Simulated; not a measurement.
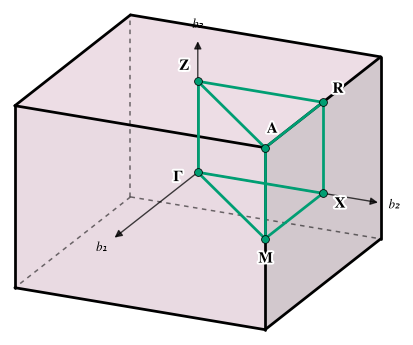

Crystal: Ga2AsP, the geometry relaxed with DFT, PBE, plane waves, PAW; the starting structure was generated, so it need not be a known form of this composition. The figure shows the first Brillouin zone with its special points and a band path. All values are computed from the atomic coordinates in the standard setting (tolerance 0.002 Å).

Labels and path follow the convention of Hinuma et al. (2017), as computed by seekpath; the arrows show the directions of the reciprocal primitive vectors b₁, b₂, b₃.

Question: Which Bravais lattice has this zone?

Answer: A primitive tetragonal lattice (tP; extended symbol tP1). The zone is a parallelepiped in its combinatorial type: 6 faces (6 with 4 edges), 12 edges, 8 vertices.

Question: Write the standard path through the labelled points.

Answer: Γ–X–M–Γ–Z–R–A–Z | X–R | M–A

Time and hardware: the PBE relaxation behind this (4 atoms in its input) took 13 s on 2 threads (processor not recorded). The program was a development build.
